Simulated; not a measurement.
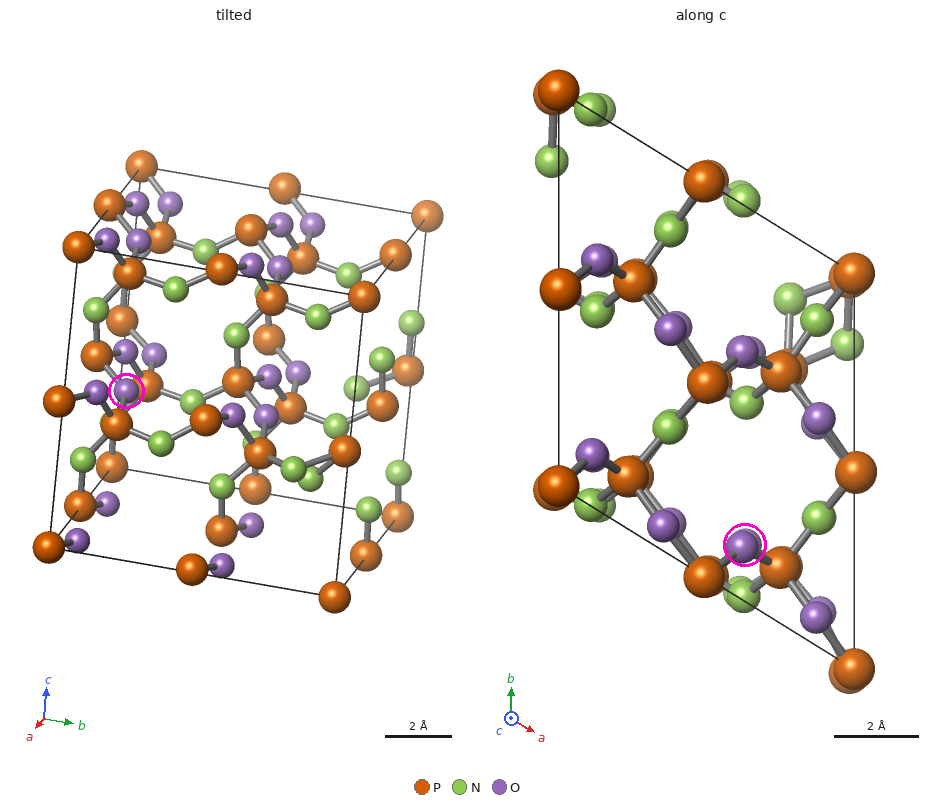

This ball-and-stick model is shown slightly off an axis and along the c axis. The wireframe shows the simulation cell.

Edges and angles: a = 9.37 Å, b = 9.43 Å, c = 9.43 Å, α = 90.08°, β = 117.74°, γ = 117.74°.

The composition is P₁₆N₁₇O₁₆.

What lies around N?

Two P in a bent arrangement at about 1.6 to 1.8 Å.

Describe the circled atom and its bonds.

It is an oxygen atom, bonded to two P in a bent arrangement at about 1.6 Å.

Describe the bonded network.

The bonds build a three-dimensional framework.

Origin of the cell: a structure listed in the Materials Project, repeated into a supercell with a point defect put in. The atoms were relaxed in a fixed cell with the program, DFT PBE, scalar-relativistic, plane waves, PAW.

Cost: the PBE relaxation behind this (49 atoms in its input) took 9.2 min of wall time on 4 threads (processor not recorded). The program was a development build.
